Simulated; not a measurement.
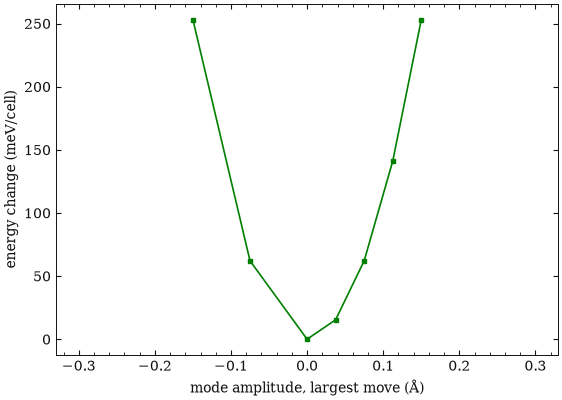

Plotted: energy change against mode amplitude for Ni, space group Fm-3m (No. 225).

Starting cell:
```xyz
2
Lattice="0.0000 -1.7316 -1.7316 0.0000 1.7316 -1.7316 3.4632 0.0000 0.0000" Properties=species:S:1:pos:R:3 pbc="T T T"
Ni    1.7316    0.0000   -1.7316
Ni    0.0000    0.0000    0.0000
```

Displacement pattern for amplitude 1 (x, y, z for each atom, in the order of the cell):
| atom | x | y | z |
| --- | --- | --- | --- |
| Ni1 | 0.00 | 1.00 | 0.00 |
| Ni2 | 0.00 | −1.00 | 0.00 |

Method: a normal mode of the cell frozen into a crystal at growing amplitude, by plane-wave density functional theory with PAW datasets, free energies less that of the undisturbed cell; scalar-relativistic. Level: PBEsol, collinear spin.

```json
{"setting": "wave cutoff", "value": "420 eV"}
{"setting": "k mesh", "value": "24×24×18"}
{"setting": "occupations", "value": "Gaussian"}
{"setting": "smearing width", "value": "0.15 eV"}
{"setting": "k shift", "value": "(0, 0, 0) (mesh steps)"}
{"setting": "start", "value": "relaxed"}
```

The points at mode amplitude −0.225, −0.075, 0.15 and 0.3 follow from computed ones by symmetry.

The points at mode amplitude −0.3000 Å, −0.2250 Å, 0.1875 Å, 0.2250 Å, 0.2625 Å and 0.3000 Å are left out of the plot. What values does the calculation give there?

```tsv
mode amplitude, largest move (Å)	energy change (meV/cell)
-0.3000	1039.2
-0.2250	578.8
0.1875	399.0
0.2250	578.8
0.2625	792.3
0.3000	1039.2
```

Limits of the calculation: state may not be the lowest.

Timing: 9 of the runs behind this (PBEsol single point; inputs of 2 atoms) needed 14 to 25 s of wall time each (median 24 s), on 2 threads of AMD EPYC 9R45 (Zen 5). Launch command: `dft run input.yaml --threads 2 --pin off --max-ram 5120MiB --backend cpu --events-out ev --progress --plain --runs-dir out`. The hosts were shared, and the program was a development build.
